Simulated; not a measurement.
**Two runs on WN2**

System: WN2 (R-3m, 3 atoms in the cell).
Method of run A: DFT PBE+D3(BJ), scalar-relativistic, plane waves, PAW, PAW set soft_1, no spin polarisation.

The structure derives from an entry of the Crystallography Open Database. Text and figures count atoms from 1; the logs count them from 0 in places.

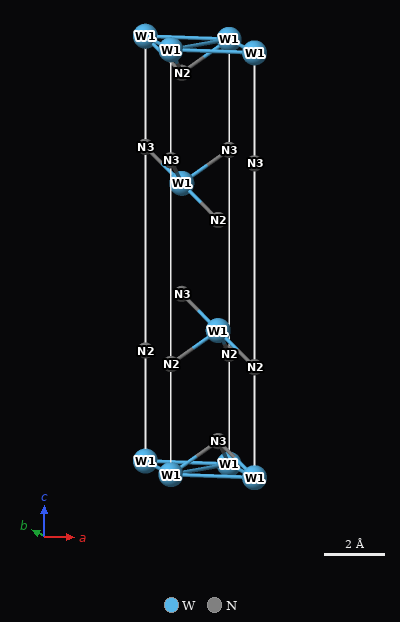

Fig. 1: The structure (ball-and-stick view of the cell 3 times as large as that of the calculation, set on its symmetry axes, seen slightly off an axis; atoms are numbered from 1 in the order of the input). Near neighbours in the crystal (not all of them lie inside the picture): W has 6 N at 1.96 Å and 6 W at 2.87 Å; N has 3 W at 1.96 Å.

### Input file, run A
```yaml
crystal:
  lattice:
    - [1.4327565248, 0.8272023653, 4.8001164265]
    - [-1.4327565248, 0.8272023653, 4.8001164265]
    - [0.0, -1.6544047306, 4.8001164265]
  atoms:
    - { symbol: W, position: [0.0, 0.0, 0.0] }
    - { symbol: "N", position: [0.260182733, 0.260182733, 0.260182733] }
    - { symbol: "N", position: [0.739817267, 0.739817267, 0.739817267] }
basis:
  ecutwfc: 520.0
kpoints:
  mp_grid: { grid: [15, 15, 15] }
hamiltonian:
  xc: pbe
  pseudopotentials: { kind: paw, paw: { folder: soft_1 } }
  dispersion: d3bj
scf:
  occupations: { method: gaussian, width: 0.03 }
output:
  forces: true
  stress: true
  eigenvalues: true
```

Command:
```bash
dft run input.yaml --threads 1 --pin off --max-ram 2048MiB --backend cpu --events-out ev --progress --plain --runs-dir out
```

Hardware: 1 thread of Arm Neoverse N1, 98 GiB of memory available, shared host.

### Output, shortened to warnings, some set-up lines, iterations and results (run A)
```
Basis set: ecut = 520 eV, 929 PW (Γ), FFT grids on a1−a3, a2−a3, a3, exchange–correlation on 48×48×80 points (8 copies of the dense FFT grid, shifted against one another)
Symmetry: 12 space group operations
k-points: 344 of 3375
Initial density: superposition of atomic densities (chi_scale 0.1, normalization cell, long waves kept (reshape's long-wave potential 0.02 eV rms))
[...]
SCF iter   1: F=—  HF=-11156.244713 eV  |F-HF|=—  |Δ(HF+E_count)|=         —  Δρ=1.63e-1  dr2=9.82e0  ethr=3.10e-3  ⟨swp⟩=6.0  Hψ=31432  notcnv=0
SCF iter   2: F=—  HF=-11156.277597 eV  |F-HF|=—  |Δ(HF+E_count)|=   3.29e-2  Δρ=1.77e-1  dr2=1.52e1  ethr=3.10e-3  ⟨swp⟩=4.2  Hψ=17462  notcnv=0
SCF iter   3: F=—  HF=-11153.863308 eV  |F-HF|=—  |Δ(HF+E_count)|=    2.41e0  Δρ=2.32e-2  dr2=1.24e-1  ethr=3.10e-3  ⟨swp⟩=3.4  Hψ=15184  notcnv=0  defer=5
SCF iter   4: F=—  HF=-11153.852468 eV  |F-HF|=—  |Δ(HF+E_count)|=   1.08e-2  Δρ=5.59e-3  dr2=6.13e-3  ethr=5.16e-4  ⟨swp⟩=2.0  Hψ=9595  notcnv=0  defer=2
SCF iter   5: F=—  HF=-11153.853208 eV  |F-HF|=—  |Δ(HF+E_count)|=   7.40e-4  Δρ=9.44e-4  dr2=3.79e-4  ethr=2.55e-5  ⟨swp⟩=2.3  Hψ=8927  notcnv=0  defer=2
SCF iter   6: F=—  HF=-11153.853186 eV  |F-HF|=—  |Δ(HF+E_count)|=   2.16e-5  Δρ=1.32e-4  dr2=6.50e-6  ethr=1.58e-6  ⟨swp⟩=2.4  Hψ=8990  notcnv=0  defer=2
SCF iter   7: F=—  HF=-11153.853186 eV  |F-HF|=—  |Δ(HF+E_count)|=   3.46e-7  Δρ=2.34e-5  dr2=1.29e-7  ethr=2.71e-8  ⟨swp⟩=2.0  Hψ=9089  notcnv=0  defer=2
SCF iter   8: F=-11153.853186 eV  HF=-11153.853186 eV  |F-HF|=1.05e-8  |Δ(HF+E_count)|=   2.84e-8  Δρ=4.46e-6  dr2=1.26e-8  ethr=4.17e-10  ⟨swp⟩=6.3  Hψ=26778  notcnv=0
SCF 1 converged in 8 iterations: F = -11153.853186 eV  dr2 = 1.26e-8
SCF converged after 8 iterations
Free energy (F): -11153.853186 eV
Harris-Foulkes:  -11153.853186 eV  (|F-HF|=1.05e-8)
Internal energy: -11153.853186 eV  (E = F + TS)
E sigma→0 (E₀):  -11153.853186 eV
Fermi energy:    12.741383 eV
--- Per-component energies (eV) ---
  E_band       = -188.607218
  E_kinetic    = 683.441031
  E_local      = -1702.303647  (includes V_loc(G=0)·N_el)
  E_nonlocal   = 46.097029
  E_hartree    = 685.155946
  E_xc         = -387.387082
  E_vxc        = -382.857942  (∫ρ·V_xc dr)
  E_paw        = -8834.214477  (= ΣΔE_a)
  E_vpaw       = -203.299593  (= ΣTr[D̂ρ^β])
  E_aug_tail   = -0.000028  (compensation charges beyond the density's cutoff)
  E_ewald      = -1643.806835
  E_disp       = -0.835124  (pairwise vdW)
  E_smearing   = -0.000000  (= −TS)
  E_closure    = 0.000000  (closes the sum)
  Σ components = -11153.853186   (vs F -11153.853186, Δ=0.00e0)
--- Forces (eV/Å), atoms counted from 1 ---
  atom   1  W      0.00000000     0.00000000     0.00000000
  atom   2  N      0.00000000     0.00000000    -1.59291546
  atom   3  N      0.00000000    -0.00000000     1.59291546
  max |Σ_I F_I| component: 2.22e-16 eV/Å
--- Stress (GPa, compression-positive) ---
       43.605086       0.000000       0.000000
        0.000000      43.605086      -0.000000
        0.000000      -0.000000      15.481436
  P = ⅓ Tr σ = 34.2305 GPa (342.305 kbar)
```

The input of run B differs as follows (lines with − go, lines with + come):
```diff
+  max_iter: 60
+magnetization:
+  spin_polarized: true
+  initial_magnetization: 40
```

What does this change do to the results?

The energy is the same within 0.01 meV per atom. With spin allowed, the absolute moment of the cell comes to 0.00 μB. The SCF takes 11 iterations against 8. On the same kind of shared host run B took about 4.6 times as long.

### Output, shortened to warnings, some set-up lines, iterations and results (run B)
```
Warning: where an SCF of this run starts from atoms to list the orders of its open shells, W (site 0, from 0) starts with 4.00 μB on its 5d shell, in the place of the 13.33 μB that the deck gives it: its open shells can hold no more by Hund's first rule. To start from spheres of the given moment, type scf.initial_density.shell_occupations: []
Warning: where an SCF of this run starts from atoms to list the orders of its open shells, N (sites 1, 2, from 0) starts with 3.00 μB on its 2p shell, in the place of the 13.33 μB that the deck gives it: its open shells can hold no more by Hund's first rule. To start from spheres of the given moment, type scf.initial_density.shell_occupations: []
WARN: the starting moments were not kept: the SCF closed with an absolute magnetisation of 6.7e-7 μB, where they sum to 40 μB in size (3 sites). That is at most 0.1 of that sum. Measured as dr2_m measures the in/out step, that magnetisation stands 1.0e-13 eV from none, at or under the dr2_threshold of 1.0e-7 eV: it is no larger than a step whose dr2_m would equal this threshold. The system may …
Basis set: ecut = 520 eV, 929 PW (Γ), FFT grids on a1−a3, a2−a3, a3, exchange–correlation on 48×48×80 points (8 copies of the dense FFT grid, shifted against one another)
Symmetry: 12 space group operations
k-points: 344 of 3375
Initial density: superposition of atomic densities (chi_scale 0.1, normalization cell, long waves kept (reshape's long-wave potential 0.01 eV rms))
[...]
SCF iter   1: F=—  HF=-11152.164217 eV  |F-HF|=—  |Δ(HF+E_count)|=         —  Δρ=2.36e-1 (↑2.14e-1 ↓2.36e-1)  dr2=1.62e0  dr2_m=1.55e1  M=0.106 μB ∫|m|=0.351 μB  β_m=0.30  …
SCF iter   2: F=—  HF=-11152.233722 eV  |F-HF|=—  |Δ(HF+E_count)|=   6.95e-2  Δρ=1.70e-1 (↑1.48e-1 ↓1.70e-1)  dr2=1.32e0  dr2_m=7.64e0  M=0.025 μB ∫|m|=0.253 μB  β_m=0.65  …
SCF iter   3: F=—  HF=-11153.874271 eV  |F-HF|=—  |Δ(HF+E_count)|=    1.64e0  Δρ=1.32e-2 (↑1.05e-2 ↓1.32e-2)  dr2=1.30e-1  dr2_m=7.29e-3  M=0.000 μB ∫|m|=0.018 μB  β_m=0.59  …
SCF iter   4: F=—  HF=-11153.848861 eV  |F-HF|=—  |Δ(HF+E_count)|=   2.54e-2  Δρ=4.36e-3 (↑4.36e-3 ↓2.93e-3)  dr2=1.35e-2  dr2_m=7.29e-4  M=0.000 μB ∫|m|=0.016 μB  β_m=0.63  …
SCF iter   5: F=—  HF=-11153.852707 eV  |F-HF|=—  |Δ(HF+E_count)|=   3.85e-3  Δρ=1.18e-3 (↑1.18e-3 ↓1.10e-3)  dr2=1.94e-3  dr2_m=9.77e-5  M=0.000 μB ∫|m|=0.008 μB  β_m=0.60  …
SCF iter   6: F=—  HF=-11153.853120 eV  |F-HF|=—  |Δ(HF+E_count)|=   4.13e-4  Δρ=2.75e-4 (↑2.73e-4 ↓2.75e-4)  dr2=3.35e-5  dr2_m=1.42e-5  M=0.000 μB ∫|m|=0.004 μB  β_m=0.80  …
SCF iter   7: F=—  HF=-11153.853182 eV  |F-HF|=—  |Δ(HF+E_count)|=   6.23e-5  Δρ=1.03e-4 (↑1.03e-4 ↓4.35e-5)  dr2=2.10e-6  dr2_m=1.43e-6  M=0.000 μB ∫|m|=0.001 μB  β_m=0.86  …
SCF iter   8: F=—  HF=-11153.853186 eV  |F-HF|=—  |Δ(HF+E_count)|=   3.93e-6  Δρ=2.93e-5 (↑2.93e-5 ↓1.57e-5)  dr2=3.74e-7  dr2_m=1.14e-7  M=0.000 μB ∫|m|=0.000 μB  β_m=0.87  …
SCF iter   9: F=—  HF=-11153.853186 eV  |F-HF|=—  |Δ(HF+E_count)|=   1.84e-7  Δρ=5.17e-6 (↑5.17e-6 ↓1.66e-6)  dr2=8.83e-9  dr2_m=1.96e-9  M=0.000 μB ∫|m|=0.000 μB  β_m=0.94  …
SCF iter  10: F=—  HF=-11153.853186 eV  |F-HF|=—  |Δ(HF+E_count)|=   4.52e-9  Δρ=3.47e-7 (↑2.64e-7 ↓3.47e-7)  dr2=7.06e-11  dr2_m=1.20e-11  M=0.000 μB ∫|m|=0.000 μB  β_m=0.90 …
SCF iter  11: F=-11153.853186 eV  HF=-11153.853186 eV  |F-HF|=0.00e0  |Δ(HF+E_count)|=  7.28e-12  Δρ=9.05e-8 (↑9.05e-8 ↓3.40e-8)  dr2=1.93e-12  dr2_m=7.61e-13  M=0.000 μB …
SCF 1 converged in 11 iterations: F = -11153.853186 eV  dr2 = 1.93e-12
WARN: the starting moments were not kept: the SCF closed with an absolute magnetisation of 6.7e-7 μB, where they sum to 40 μB in size (3 sites). That is at most 0.1 of that sum. Measured as dr2_m measures the in/out step, that magnetisation stands 1.0e-13 eV from none, at or under the dr2_threshold …
SCF converged after 11 iterations
Magnetization: 0.0000 μB (12.0000 up, 12.0000 down)
Absolute magnetization: 0.0000 μB (∫|ρ↑−ρ↓|, with the PAW one-centre terms)
Spin contamination: 0.0000 ħ² per cell (⟨S²⟩ above its minimum at these occupations)
Per-site moments (μB) at R_I (Å): [(6.057100583923594e-8, 0.8090358979461075), (-6.161209373368651e-8, 0.8090358979461076), (-6.161209370428505e-8, 0.8090358979461075)]
Free energy (F): -11153.853186 eV
Harris-Foulkes:  -11153.853186 eV  (|F-HF|=0.00e0)
Internal energy: -11153.853186 eV  (E = F + TS)
E sigma→0 (E₀):  -11153.853186 eV
Fermi energy:    12.741343 eV
--- Per-component energies (eV) ---
  E_band       = -188.608603
  E_kinetic    = 683.441598
  E_local      = -1702.306648  (includes V_loc(G=0)·N_el)
  E_nonlocal   = 46.097089
  E_hartree    = 685.158611
  E_xc         = -387.387186
  E_vxc        = -382.858057  (∫ρ·V_xc dr)
  E_paw        = -8834.214663  (= ΣΔE_a)
  E_vpaw       = -203.299767  (= ΣTr[D̂ρ^β])
[...]
```

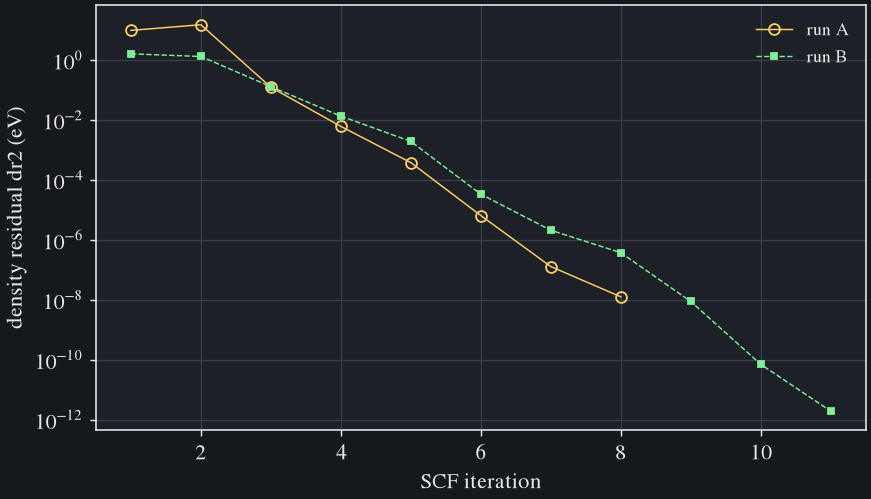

Fig. 2: Convergence of the two runs: density residual dr2 against the SCF iteration. Run A takes 8 iterations in all, and run B takes 11.

### The two runs side by side

| quantity | run A | run B |
| --- | --- | --- |
| outcome | converged | converged |
| free energy per atom (eV) | −3717.9511 | −3717.9511 |
| gap on the mesh (eV) | 0.40 | 0.40 |
| pressure (GPa) | 34.23 | 34.23 |
| largest force (eV/Å) | 1.593 | 1.593 |
| SCF iterations | 8 | 11 |
| irreducible k-points | 344 | 344 |
| plane waves at Γ | 929 | 929 |
| net moment of the cell (μB) | – | 0.00 |
| absolute moment of the cell (μB) | – | 0.00 |
| wall time (shared host) | 28 s | 2.1 min |

For run A: Spin–orbit coupling is left out, which matters for W. For run B: A setting was made wrong on purpose: an impossible spin (`magnetization`). It hardly changed the energy here: the run converged to that of the sound run within 1 meV per atom. Warnings: some starting moments were not kept.
